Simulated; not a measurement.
## Geometry relaxation of Zn4HO4 (part 1 of 4)

System: Zn4HO4 (slab, 9 atoms in the cell).
Method: DFT LDA, scalar-relativistic, plane waves, PAW, PAW set soft_1, spin-polarised.

The structure derives from an entry of the Crystallography Open Database. The input holds or restrains some coordinates. Figures and captions count atoms from 1; the log counts them from 0 in places.

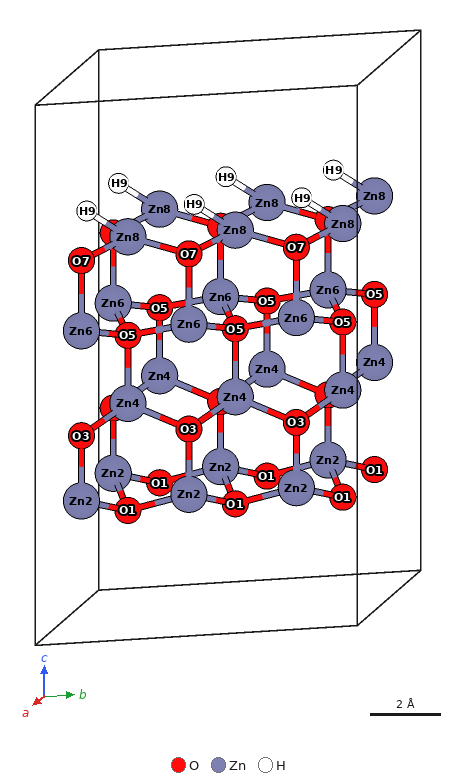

*The input geometry (ball-and-stick view of the 2 × 3 repeat of the cell, with the vacuum cut short, seen slightly off an axis; atoms are numbered from 1 in the order of the input). An atom can appear more than once, as a periodic image.*

Input file
```yaml
crystal:
  lattice:
    - [3.1873336251, 0.0, 0.0]
    - [-1.5936668126, 2.7603118897, 0.0]
    - [0.0, 0.0, 23.6871766474]
  atoms:
    - { symbol: O, position: [0.3333333333, 0.6666666667, 0.1688677405] }
    - { symbol: Zn, position: [0.6666666667, 0.3333333333, 0.1953153449] }
    - { symbol: O, position: [0.6666666667, 0.3333333333, 0.2776361956] }
    - { symbol: Zn, position: [0.3333333333, 0.6666666667, 0.3040838] }
    - { symbol: O, position: [0.3333333333, 0.6666666667, 0.3900077075] }
    - { symbol: Zn, position: [0.6666666667, 0.3333333333, 0.4102106352] }
    - { symbol: O, position: [0.6666666667, 0.3333333333, 0.4989401734] }
    - { symbol: Zn, position: [0.3333333333, 0.6666666667, 0.514505246] }
    - { symbol: H, position: [0.5, 1.3333333333, 0.5556832351], spin: 1.0 }
basis:
  ecutwfc: 420
kpoints:
  mp_grid: { grid: [9, 9, 1] }
hamiltonian:
  xc: lda
  pseudopotentials: { kind: paw, paw: { folder: soft_1 } }
scf:
  occupations: { method: gaussian, width: 0.05 }
output:
  forces: true
  eigenvalues: true
  populations: true
magnetization:
  spin_polarized: true
relax:
  adjacent_minimum: "off"
  f_tol: 0.025
  max_steps: 16
  constraints: [{ sites: [0, 1, 2, 3, 4, 5, 6, 7] }, { sites: [8], fix: xy }]
efield:
  axis: 3
  dipole_correction: true
  ramp_width: 0.04
```

Machine: 4 threads of Arm Neoverse N1, 98 GiB of memory available, shared host.

Launch command:
```bash
dft run input.yaml --threads 4 --pin off --max-ram 12288MiB --backend cpu --events-out ev --progress --plain --runs-dir out
```

Log
```
Warning: [file] the record states the generating functional pbe (its physics header spells it `PBE`), which answers neither for hamiltonian.xc's functional nor for the lda family's — results may be inconsistent (PPs are generated against a specific XC)
Warning: [file] the record states the generating functional pbe (its physics header spells it `PBE`), which answers neither for hamiltonian.xc's functional nor for the lda family's — results may be inconsistent (PPs are generated against a specific XC)
Warning: [file] the record states the generating functional pbe (its physics header spells it `PBE`), which answers neither for hamiltonian.xc's functional nor for the lda family's — results may be inconsistent (PPs are generated against a specific XC)
Engine: dft, aarch64-unknown-linux-gnu
Pseudopotentials: kind: paw
Pseudopotential: O, paw, valence charge 6, recommended cutoff 420 eV (normal), [file]
Pseudopotential: Zn, paw, valence charge 12, recommended cutoff 420 eV (normal), [file]
Pseudopotential: H, paw, valence charge 1, recommended cutoff 420 eV (normal), [file]
Functional definition: SPW92
  exchange = slater_x
  correlation = pw_c
Crystal: 9 atoms, lattice volume = 208.401 Å³
Basis set: ecut = 420 eV, 4099 PW (Γ)
Bands: 46, of which v1, the nominal top of the filled ones, is band 37 counted from 1 (36 counted from 0)
Symmetry: 1 space group operations
k-points: 41 of 81 (time reversal used)
Non-local potential: O, projectors of the file, l = 0: 2, l = 1: 2, l = 2: 1
Non-local potential: Zn, projectors of the file, l = 0: 2, l = 1: 2, l = 2: 3, l = 3: 1
Non-local potential: H, projectors of the file, l = 0: 2, l = 1: 1
PAW form: soft (Blöchl's): semilocal exchange-correlation on the pseudo side does not see the compensation charge
PAW frozen core: O, regenerated for the run's functional, and the local potential with it (the file was generated under x = pbe(κ = 0.804, μ = 0.2195149727645171), c = pbe(β = 0.06672455060314922))
PAW frozen core: Zn, regenerated for the run's functional, and the local potential with it (the file was generated under x = pbe(κ = 0.804, μ = 0.2195149727645171), c = pbe(β = 0.06672455060314922))
PAW one-centre angular grid: O, 110 points (default); XC on 64 Gauss nodes
PAW one-centre angular grid: Zn, 590 points (default); XC on 64 Gauss nodes
PAW one-centre angular grid: H, 110 points (default); XC on 64 Gauss nodes
Initial density: superposition of atomic densities (neutral atoms: chi_scale 0, normalization atom)
Starting moments: Σ|m| = 1 μB on 1 of 9 sites
Initial wavefunctions: pseudopotential atomic-orbital guess
Functional: x = slater, c = lda
```

Cost: the LDA relaxation behind this (9 atoms in its input) took 6.7 min (wall time) on 4 threads of Arm Neoverse N1. The machine was shared, and the program was a development build.
